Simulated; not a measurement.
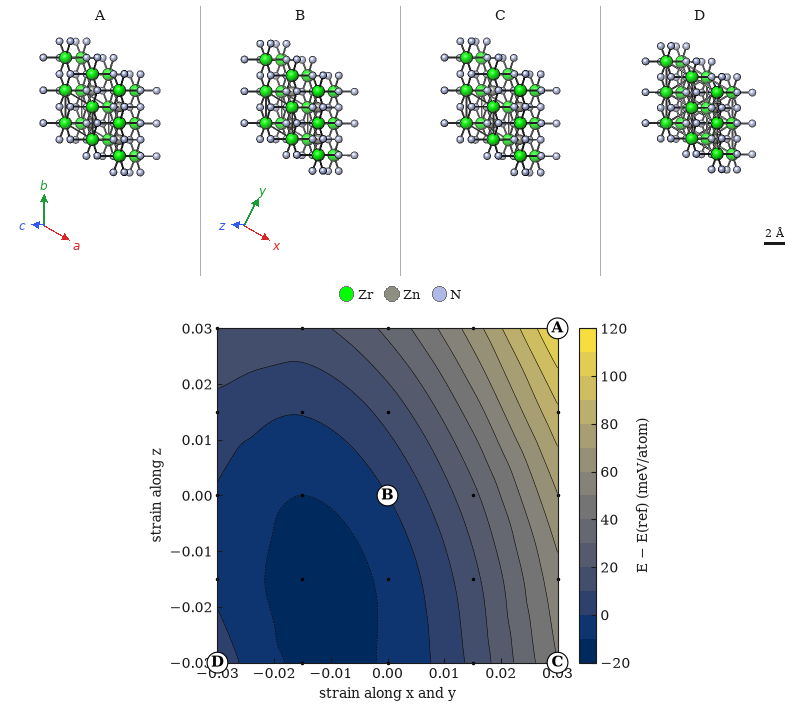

Crystalline ZrZnN$_{2}$ (P3m1): the cell is strained equally along x and y and separately along z, with the atoms kept at their fractional coordinates. x, y and z are the Cartesian axes of the input. The map is interpolated between the computed points (dots). The lettered frames are marked on it. Style: ball-and-stick. Shown: the cell of the calculation, repeated 2 × 2 × 1 with one cell outlined, along the c axis, with a slight tilt.

Theory: DFT LDA, scalar-relativistic, plane waves, PAW. Set-up: plane-wave cutoff 420 eV; k-point mesh 9 × 9 × 6; occupations gaussian; smearing width 0.05 eV; no spin polarisation. Energies (free energies at the smearing named) are counted from the cell as listed in its source, which wasn't relaxed.

> What does the map show?

In pairs of (strain along x and y; strain along z): the lowest computed point lies at (−0.015, −0.015) (−14.4 meV/atom), the highest at (0.030, 0.030) (111.6 meV/atom). The valley is tilted: raising the in-plane strain is made harder by raising the strain along z. Over the ranges scanned the energy rises more along the first axis, the in-plane strain. The pressure runs from −21.7 GPa at (0.030, 0.030) to 11.6 GPa at (−0.030, −0.030). The frames lie at A (0.030, 0.030): 111.6 meV/atom, B (0.000, 0.000): 0.0 meV/atom, C (0.030, −0.030): 50.0 meV/atom, D (−0.030, −0.030): 4.8 meV/atom.

Timing: 24 of the runs behind this (LDA single point; inputs of 4 atoms) needed 2 to 2.2 s of wall time each (median 2.1 s), on one thread (processor not recorded). The program was a development build.
